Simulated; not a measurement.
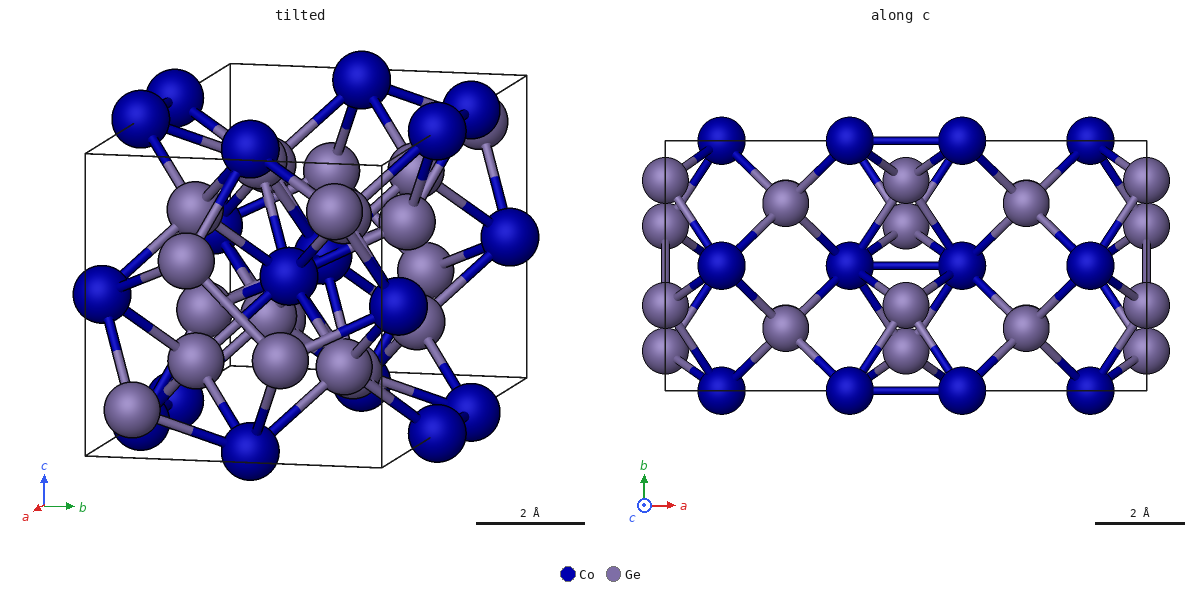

Drawn in the ball-and-stick manner and seen slightly off an axis and along the c axis. Lines trace the edges of the conventional unit cell.

CoGe2, space group Cmce (No. 64), a = 10.917 Å, b = 5.672 Å, c = 5.675 Å, α = 90.00°, β = 90.00°, γ = 90.00°. Starting structure: a structure listed in the Materials Project. Earlier steps of the study, as a rule a relaxation of our own, may have changed the cell and positions, so they can lie some per cent off the listed ones. It was the input of a calculation with the program.

This one geometry was computed with an electronic-structure code (DFT, plane waves, PAW) at three levels of theory: PBEsol, PBE and r2SCAN.

Q: Which level gives the highest pressure at this volume, and what does that say about its equilibrium volume?

A: Highest: PBE (0.0 GPa), which points to the largest equilibrium volume. Lowest, with the smallest volume: PBEsol (-5.9 GPa). Levels within 0.5 GPa of each other can't be told apart.

Q: How does the band gap change with the level of theory?

A: All levels give a metal.

Q: Collect the results in a table.

A:
| level | cutoff (eV) | k-mesh of the run's cell | gap (eV) | pressure (GPa) |
| --- | --- | --- | --- | --- |
| PBEsol | 420 | 8×8×8 | metal | -5.9 |
| PBE | 420 | 8×8×8 | metal | 0.0 |
| r2SCAN | 500 | 8×8×8 | metal | -4.8 |

Gaps are taken on the k-mesh or band path of each run.

Wall time of the runs with 12 atoms in the input: PBE single point, 1.9 min; PBEsol single point, 2.1 min; r2SCAN single point, 3.7 min. They ran on 4 threads of Arm Neoverse V2. Launch command: `dft run input.yaml --threads 4 --pin off --max-ram 8192MiB --backend cpu --events-out ev --progress --plain --runs-dir out`. This isn't a like-for-like benchmark. The hosts were shared, and the program was a development build.
